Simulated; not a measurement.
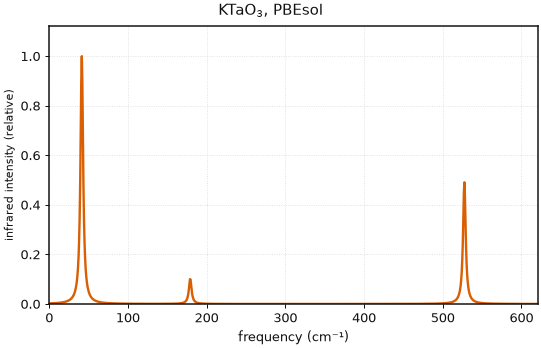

The figure shows the infrared spectrum of the zone-centre phonons for KTaO₃, space group Pm-3m (No. 221). Lines are broadened by Lorentzians of 4 cm⁻¹ full width; the spectrum is scaled to its strongest line. These are zero-field (TO) frequencies; inactive modes don't show.

Structure:
```
K Ta O
1.0
     3.98531    0.00000    0.00000
     0.00000    3.98531    0.00000
     0.00000    0.00000    3.98531
K Ta O
1 1 3
Direct
  0.50000 0.50000 0.50000
  0.00000 0.00000 0.00000
  0.50000 0.00000 0.00000
  0.00000 0.50000 0.00000
  0.00000 0.00000 0.50000
```

How it was computed, with an electronic-structure code: perturbation theory at the zone centre of a relaxed insulator, optical modes (intensities summed over a level), dielectric tensors and Born charges, a negative frequency is imaginary, spin-unpolarised plane waves. Level: PBEsol.

```
            setting   value
periodic directions       3
         potentials     PAW
        wave cutoff  420 eV
             k mesh   6×6×6
```

> Which are the strongest infrared lines?

The strongest infrared line is at 41.4 cm⁻¹, followed by 527.4 (49 % of it) and 179.1 (10 % of it).

Keep in mind: empty bands loosely converged; response not fully shown to be converged on the k mesh; reference bands not vouched for.
